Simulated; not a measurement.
**Geometry relaxation, with input and output: SnO$_{2}$**

System: SnO$_{2}$ (3 atoms in the cell).
Method: DFT r2SCAN, scalar-relativistic, plane waves, PAW, no spin polarisation.

The structure was made by swapping elements on the sites of another compound; it need not be a known phase. It belongs to a series of runs on one base structure; here: Zr -> Sn on all its sites, cell and atoms relaxed. Figures and captions count atoms from 1; the log counts them from 0 in places.

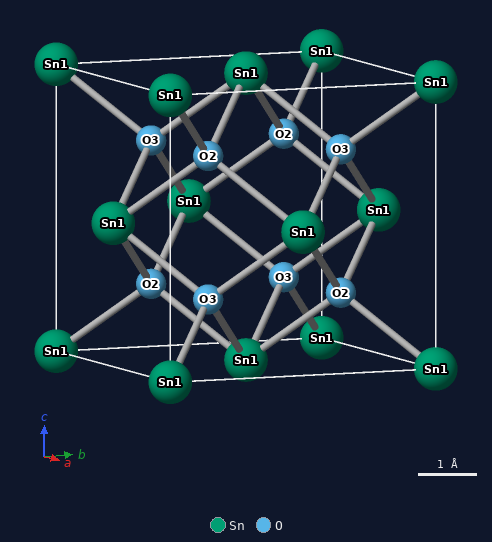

**Figure 1.** The input geometry (ball-and-stick view of the cell 4 times as large as that of the calculation, set on its symmetry axes, seen slightly off an axis; atoms are numbered from 1 in the order of the input). Near neighbours in the crystal (not all of them lie inside the picture): Sn has 8 O at 2.19 Å; O has 4 Sn at 2.19 Å.

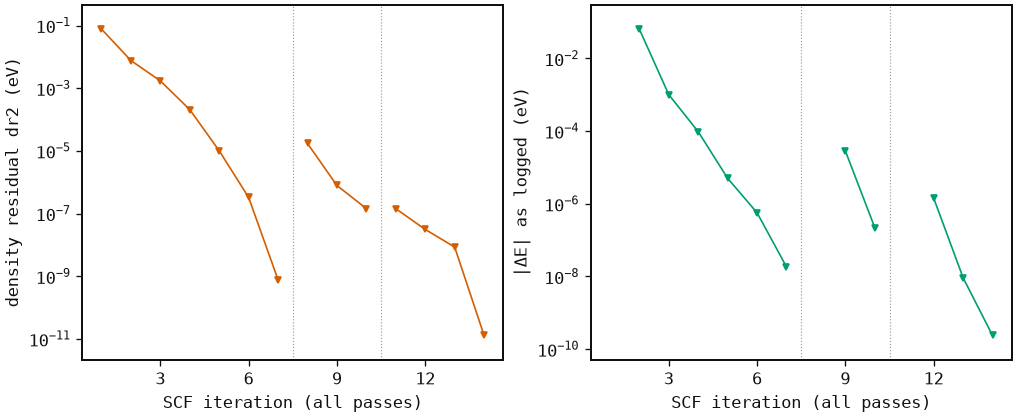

**Figure 2.** Convergence of the self-consistent field: density residual dr2 and size of the energy change against the SCF iteration. The dotted lines part the SCF passes of the relaxation: geometry steps, rejected trials and re-solves on a re-selected basis. The passes take 7, 3 and 4 iterations.

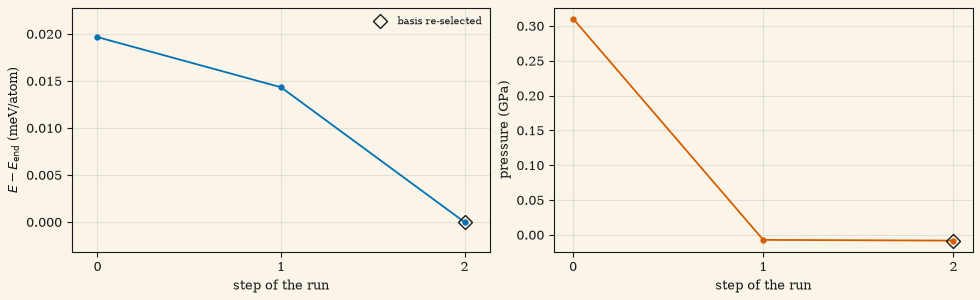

**Figure 3.** Progress of the relaxation, step by step (the first geometry is step 0 here and step 1 in the log). No atom moves by more than 0.005 Å relative to the cell. The energy falls by next to nothing (0.0 meV per atom) in 1 geometry step. All forces vanish by symmetry, so only the cell relaxes. The pressure goes from 0.31 to −0.01 GPa. A last SCF at the same geometry on a re-selected plane-wave basis shifts the energy by next to nothing (0.0 meV per atom).

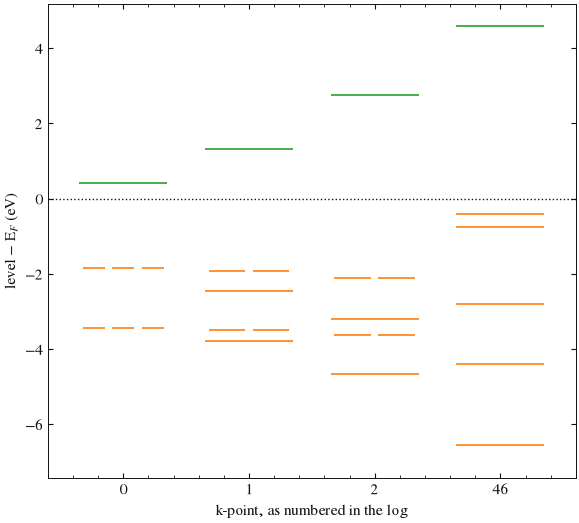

**Figure 4.** Kohn–Sham levels near the Fermi level (dotted) at the few k-points that the log prints; levels within 0.02 eV of each other stand side by side. Among these points the highest filled and lowest empty levels are 0.84 eV apart, which is the gap on the mesh.

The input and output of the run follow.

Input file:
```yaml
crystal:
  lattice:
    - [0.0, 2.5324160762, 2.5324160762]
    - [2.5324160762, 0.0, 2.5324160762]
    - [2.5324160762, 2.5324160762, 0.0]
  atoms:
    - { symbol: Sn, position: [0.0, 0.0, 0.0] }
    - { symbol: O, position: [0.25, 0.25, 0.25] }
    - { symbol: O, position: [0.75, 0.75, 0.75] }
basis:
  ecutwfc: 500
kpoints:
  mp_grid: { grid: [10, 10, 10] }
hamiltonian:
  xc: r2scan
scf:
  occupations: { method: gaussian, width: 0.02 }
output:
  forces: true
  stress: true
  eigenvalues: true
relax:
  adjacent_minimum: "off"
  f_tol: 0.01
  max_steps: 60
  cell: { stress_tol: 0.1 }
```

Launched with:
```bash
dft run input.yaml --threads 1 --pin off --max-ram 2560MiB --backend cpu --events-out ev --progress --plain --runs-dir out
```

Log:
```
Engine: dft, x86_64-unknown-linux-gnu
Pseudopotentials: kind: paw
Pseudopotential: Sn, paw, valence charge 14, recommended cutoff 500 eV (meta_gga), Sn.paw
Pseudopotential: O, paw, valence charge 6, recommended cutoff 500 eV (meta_gga), O.paw
Functional definition: r2SCAN
  parameter k0 = 0.174
  parameter k1 = 0.065
  parameter a1 = 4.9479
  exchange = r2scan_x(k0 = k0, k1 = k1, a1 = a1)
  correlation = r2scan_c
Crystal: 3 atoms, lattice volume = 32.481 Å³
Basis set: ecut = 500 eV, 869 PW (Γ), exchange–correlation on 108×108×108 points (64 copies of the dense FFT grid, shifted against one another)
Bands: 17, of which v1, the nominal top of the filled ones, is band 13 counted from 1 (12 counted from 0)
Symmetry: 48 space group operations
Space group: Fm-3m (ITA 225), of the structure as read, at distance tolerance 3.2e-5 Å
k-points: 47 of 1000
Non-local potential: Sn, projectors of the file, l = 0: 2, l = 1: 2, l = 2: 2, l = 3: 2
Non-local potential: O, projectors of the file, l = 0: 2, l = 1: 2, l = 2: 1
PAW form: soft (Blöchl's): semilocal exchange-correlation on the pseudo side does not see the compensation charge
PAW frozen core: Sn, regenerated for the run's functional (the file was generated under x = pbe(κ = 0.804, μ = 0.2195149727645171), c = pbe(β = 0.06672455060314922))
PAW frozen core: O, regenerated for the run's functional (the file was generated under x = pbe(κ = 0.804, μ = 0.2195149727645171), c = pbe(β = 0.06672455060314922))
PAW one-centre angular grid: Sn, 590 points (default); XC on 249 of its mesh's 2787 points in the sphere
PAW one-centre angular grid: O, 302 points (default); XC on 160 Gauss nodes
Initial density: superposition of atomic densities (neutral atoms: chi_scale 0, normalization atom), corrected by the library's trained network
Initial wavefunctions: pseudopotential atomic-orbital guess
Functional: x = r2scan, c = r2scan; τ floored in thin density (d = 2e-4 eV/Å³)
SCF iter   1: F=—  HF=-7175.309098 eV  |F-HF|=—  |Δ(HF+E_count)|=         —  Δρ=1.55e-2  dr2=7.69e-2  dr2_τ=1.46e-1  ethr=1.77e-3  ⟨swp⟩=6.0  Hψ=4042  notcnv=0
preconditioner: auto → none  [insulator: Δε(μ)=0.994 eV  Ē_g=21.233 eV  σ=0.020 eV  W_gap=1.00  n_scr=14 (ndim 8)  ℏωp=33.2 eV  f_vac=0.034  D(μ)=0.00/eV (n_scr^D=0)  ε∞_Penn≈3.4]
SCF iter   2: F=—  HF=-7175.373440 eV  |F-HF|=—  |Δ(HF+E_count)|=   6.43e-2  Δρ=8.29e-3  dr2=7.64e-3  dr2_τ=2.95e-3  ethr=2.96e-4  ⟨swp⟩=2.4  Hψ=1751  notcnv=0
SCF iter   3: F=—  HF=-7175.372433 eV  |F-HF|=—  |Δ(HF+E_count)|=   1.01e-3  Δρ=3.18e-3  dr2=1.71e-3  dr2_τ=1.18e-4  ethr=2.94e-5  ⟨swp⟩=2.0  Hψ=1258  notcnv=0
SCF iter   4: F=—  HF=-7175.372336 eV  |F-HF|=—  |Δ(HF+E_count)|=   9.66e-5  Δρ=1.24e-3  dr2=2.07e-4  dr2_τ=1.38e-5  ethr=6.57e-6  ⟨swp⟩=1.0  Hψ=799  notcnv=0
SCF iter   5: F=—  HF=-7175.372331 eV  |F-HF|=—  |Δ(HF+E_count)|=   5.02e-6  Δρ=2.97e-4  dr2=1.01e-5  dr2_τ=8.51e-7  ethr=7.95e-7  ⟨swp⟩=1.0  Hψ=799  notcnv=0
SCF iter   6: F=—  HF=-7175.372332 eV  |F-HF|=—  |Δ(HF+E_count)|=   5.65e-7  Δρ=4.90e-5  dr2=3.27e-7  dr2_τ=2.57e-8  ethr=3.89e-8  ⟨swp⟩=1.1  Hψ=836  notcnv=0
SCF iter   7: F=-7175.372332 eV  HF=-7175.372332 eV  |F-HF|=2.91e-11  |Δ(HF+E_count)|=   1.83e-8  Δρ=2.54e-6  dr2=7.70e-10  dr2_τ=5.10e-11  ethr=3.85e-10  ⟨swp⟩=5.4  Hψ=3322  notcnv=0
SCF 1 converged in 7 iterations: F = -7175.372332 eV  dr2 = 7.70e-10
  greatest PAW one-centre occupation: 0.995 electrons in one spin orbital (limit 2), on the Sn atom at site 0 (counted from 0), in its partial waves of l = 2
relax step   1: F+E_penalty+E_count = -7175.37233155 eV  Δ(F+E_penalty+E_count) = +0.000e0 eV  max|allowed force component| = 5.011e-18 eV/Å  Δτ_max = 0.0000 Å  P = +0.311 GPa  Ω = 32.481 Å³  (7 SCF iters, dr2 threshold 1.00e-7 eV, accepted)
Crystal: 3 atoms, lattice volume = 32.527 Å³
Initial density: handed on by an earlier stage of this run
Initial wavefunctions: those handed on with the density
iter 1 solved again at ethr=7.44e-8 eV; its pass at ethr=3.10e-3 eV (dr2=1.93e-5 eV) is discarded
SCF iter   1: F=—  HF=-7175.372320 eV  |F-HF|=—  |Δ(HF+E_count)|=         —  Δρ=2.50e-4  dr2=1.72e-5  dr2_τ=3.23e-5  ethr=7.44e-8  ⟨swp⟩=2.4  Hψ=4328  notcnv=0
preconditioner: auto → none  [insulator: Δε(μ)=0.843 eV  Ē_g=21.197 eV  σ=0.020 eV  W_gap=1.00  n_scr=14 (ndim 8)  ℏωp=33.2 eV  f_vac=0.041  D(μ)=0.00/eV (n_scr^D=0)  ε∞_Penn≈3.5]
SCF iter   2: F=—  HF=-7175.372348 eV  |F-HF|=—  |Δ(HF+E_count)|=   2.85e-5  Δρ=6.56e-5  dr2=7.88e-7  dr2_τ=3.45e-7  ethr=6.62e-8  ⟨swp⟩=2.0  Hψ=1175  notcnv=0
SCF iter   3: F=-7175.372348 eV  HF=-7175.372348 eV  |F-HF|=4.96e-9  |Δ(HF+E_count)|=   2.19e-7  Δρ=2.43e-5  dr2=1.44e-7  dr2_τ=1.48e-8  ethr=9.28e-10  ⟨swp⟩=5.4  Hψ=3405  notcnv=0
SCF 2 converged in 3 iterations: F = -7175.372348 eV  dr2 = 1.44e-7
relax step   2: F+E_penalty+E_count = -7175.37234824 eV  Δ(F+E_penalty+E_count) = -1.669e-5 eV  max|allowed force component| = 2.698e-17 eV/Å  Δτ_max = 0.0000 Å  P = -0.007 GPa  Ω = 32.527 Å³  energy of the carried Pulay correction = -2.617e-5 eV  (3 SCF iters, dr2 threshold 2.41e-7 eV, accepted)
Initial wavefunctions: pseudopotential atomic-orbital guess (no wavefunctions were taken with the density)
iter 1 solved again at ethr=2.43e-8 eV; its pass at ethr=3.10e-3 eV (dr2=6.33e-6 eV) is discarded
SCF iter   1: F=—  HF=-7175.372390 eV  |F-HF|=—  |Δ(HF+E_count)|=         —  Δρ=2.44e-5  dr2=1.43e-7  dr2_τ=3.41e-8  ethr=2.43e-8  ⟨swp⟩=4.3  Hψ=6503  notcnv=0
preconditioner: auto → none  [insulator: Δε(μ)=0.844 eV  Ē_g=21.199 eV  σ=0.020 eV  W_gap=1.00  n_scr=14 (ndim 8)  ℏωp=33.2 eV  f_vac=0.040  D(μ)=0.00/eV (n_scr^D=0)  ε∞_Penn≈3.5]
SCF iter   2: F=—  HF=-7175.372391 eV  |F-HF|=—  |Δ(HF+E_count)|=   1.43e-6  Δρ=1.57e-5  dr2=3.12e-8  dr2_τ=8.68e-9  ethr=5.49e-10  ⟨swp⟩=2.1  Hψ=1080  notcnv=0
SCF iter   3: F=—  HF=-7175.372391 eV  |F-HF|=—  |Δ(HF+E_count)|=   9.18e-9  Δρ=5.41e-6  dr2=8.53e-9  dr2_τ=1.26e-9  ethr=1.20e-10  ⟨swp⟩=2.0  Hψ=1066  notcnv=0
SCF iter   4: F=-7175.372391 eV  HF=-7175.372391 eV  |F-HF|=1.46e-11  |Δ(HF+E_count)|=  2.36e-10  Δρ=3.42e-7  dr2=1.29e-11  dr2_τ=3.90e-12  ethr=1.00e-12  ⟨swp⟩=3.4  Hψ=3363  notcnv=0
SCF 3 converged in 4 iterations: F = -7175.372391 eV  dr2 = 1.29e-11
relax step   3: F+E_penalty+E_count = -7175.37239121 eV  Δ(F+E_penalty+E_count) = -4.297e-5 eV  max|allowed force component| = 3.315e-17 eV/Å  Δτ_max = 0.0000 Å  P = -0.008 GPa  Ω = 32.527 Å³  stress off target by 8.21e-3 GPa  SCF on the basis re-selected at this cell (its energy is not comparable with the rows above)  (4 SCF iters)
basis re-selected at this cell: Δ(F+E_penalty+E_count) = -4.297e-5 eV, ΔP = -0.001 GPa vs the last step (what re-selecting the basis moved, of the pressure what is left beyond the Pulay correction that the steps carried, after the strain that the cell walked since its last selection, with what the two solves' SCF thresholds leave and, on support functions, any second-order correction that the steps lacked; it is no measure of the basis error at this ecutwfc). This SCF's stress stands 8.21e-3 GPa from its target on what of the cell is left free (relax.cell.stress_tol is 1.00e-1 GPa) and its largest allowed force component is 3.32e-17 eV/Å (relax.f_tol is 1.00e-2 eV/Å): within both
SCF converged after 4 iterations
Free energy (F): -7175.372391 eV
Harris-Foulkes:  -7175.372391 eV  (|F-HF|=1.46e-11)
Internal energy: -7175.372391 eV  (E = F + TS)
E sigma→0 (E₀):  -7175.372391 eV
Fermi energy:    11.844703 eV
--- Per-component energies (eV) ---
  E_band       = -27.181095
  E_kinetic    = 544.576637
  E_local      = -1183.065526  (includes V_loc(G=0)·N_el)
  E_nonlocal   = 65.608441
  E_hartree    = 648.235464
  E_xc         = -518.523530
  E_vxc        = -311.982975  (∫ρ·V_xc dr)
  E_paw        = -4492.653068  (= ΣΔE_a)
  E_vpaw       = -458.185233  (= ΣTr[D̂ρ^β])
  E_aug_tail   = 0.002109  (compensation charges beyond the density's cutoff)
  E_vtau       = 19.394574  (kinetic-family band-sum trace: ∫τ·v_τ [+ j·A + Jᵃ·Aᵃ] dr)
  E_ewald      = -2240.224355
  E_core_change = 0.671438  (= ΣΔE_core)
  E_smearing   = -0.000000  (= −TS)
  E_closure    = -0.000000  (closes the sum)
  Σ components = -7175.372391   (vs F -7175.372391, Δ=0.00e0)
--- Forces (eV/Å), atoms counted from 1 ---
  atom   1  Sn    -0.00000000     0.00000000    -0.00000000
  atom   2  O      0.00000000     0.00000000     0.00000000
  atom   3  O     -0.00000000    -0.00000000    -0.00000000
  max |Σ_I F_I| component: 9.25e-18 eV/Å
--- Stress (GPa, compression-positive) ---
       -0.008205      -0.000000      -0.000000
       -0.000000      -0.008205      -0.000000
       -0.000000      -0.000000      -0.008205
  P = ⅓ Tr σ = -0.0082 GPa (-0.082 kbar)
--- Band table (eV; the first three rows and the last of 47) ---
  k-point 0: bands = ["-9.7668", "-9.7668", "-9.7668", "-9.6113", "-9.6113", "-9.2550", "-5.3849", "8.4037", "8.4037", "8.4037", "9.9993", "9.9993", "9.9993", "12.2663", "19.3229", "19.3229", "19.3229"]
  k-point 1: bands = ["-9.8221", "-9.7585", "-9.7585", "-9.6117", "-9.6117", "-9.1480", "-5.3643", "8.0629", "8.3540", "8.3540", "9.3813", "9.9255", "9.9255", "13.1527", "19.1726", "19.5845", "19.5845"]
  k-point 2: bands = ["-9.9823", "-9.7396", "-9.7396", "-9.6097", "-9.6097", "-8.8046", "-5.3684", "7.1781", "8.2318", "8.2318", "8.6362", "9.7330", "9.7330", "14.6037", "19.0707", "20.3120", "20.3120"]
  k-point 46: bands = ["-10.2539", "-10.0085", "-9.6604", "-9.5942", "-9.5914", "-6.6532", "-5.9344", "3.2427", "5.2946", "7.4355", "9.0322", "11.1026", "11.4220", "16.4250", "21.1627", "21.3870", "22.8492"]
--- Relaxed structure (2 steps of the walk, 2 accepted, 1 SCFs on fresh bases) ---
  F+E_penalty+E_count = -7175.37239121 eV   max|allowed force component| = 3.315e-17 eV/Å   (the final SCF, on the basis selected at the relaxed cell)
  cell:  # Å, volume = 32.5267 Å³
    - [-3.8215290246716924e-35, 2.5335925350810906, 2.5335925350810906]
    - [2.5335925350810906, -1.0190744065791179e-34, 2.5335925350810906]
    - [2.5335925350810906, 2.5335925350810906, -8.916901057567282e-35]
  atoms:
    - { symbol: Sn, position: [-6.469623690503008e-35, 5.307732088943284e-35, 3.9874007235345073e-35] }
    - { symbol: O, position: [0.25, 0.25, 0.25] }
    - { symbol: O, position: [0.75, 0.75, 0.75] }
```

Trajectory as extended XYZ (Å, eV, eV/Å), 3 frames, from step=1 to step=3:
```
3
Lattice="0.0000 2.5324 2.5324 2.5324 0.0000 2.5324 2.5324 2.5324 0.0000" Properties=species:S:1:pos:R:3:forces:R:3 step=1 energy=-7175.37233 pressure_GPa=0.31
Sn    0.0000    0.0000    0.0000    0.0000   0.0000   0.0000
O     1.2662    1.2662    1.2662    0.0000   0.0000   0.0000
O     3.7986    3.7986    3.7986    0.0000   0.0000   0.0000
3
Lattice="0.0000 2.5336 2.5336 2.5336 0.0000 2.5336 2.5336 2.5336 0.0000" Properties=species:S:1:pos:R:3:forces:R:3 step=2 energy=-7175.37235 pressure_GPa=-0.01
Sn    0.0000    0.0000    0.0000    0.0000   0.0000   0.0000
O     1.2668    1.2668    1.2668    0.0000   0.0000   0.0000
O     3.8004    3.8004    3.8004    0.0000   0.0000   0.0000
3
Lattice="0.0000 2.5336 2.5336 2.5336 0.0000 2.5336 2.5336 2.5336 0.0000" Properties=species:S:1:pos:R:3:forces:R:3 step=3 energy=-7175.37239 pressure_GPa=-0.01
Sn    0.0000    0.0000    0.0000    0.0000   0.0000   0.0000
O     1.2668    1.2668    1.2668    0.0000   0.0000   0.0000
O     3.8004    3.8004    3.8004    0.0000   0.0000   0.0000
```

Summary:

| quantity | value |
| --- | --- |
| outcome | converged |
| space group (tolerance 0.01 Å) | Fm-3m (225) |
| electrons treated | 26 |
| free energy | −7175.3724 eV |
| Fermi energy | 11.845 eV |
| gap on the k-point mesh | 0.84 eV |
| pressure | −0.01 GPa |
| final volume | 32.53 Å³ |
| largest force (length of the vector) at the end | under 0.001 eV/Å |
| final cell | a = 3.583 Å, b = 3.583 Å, c = 3.583 Å, α = 60.00°, β = 60.00°, γ = 60.00° |
| hardware | 1 thread of Oxide Virtual Turin-like (Zen 5), 32 GiB of memory available, shared host |
| wall time | 7.5 s |
| peak memory | 0.45 GiB |
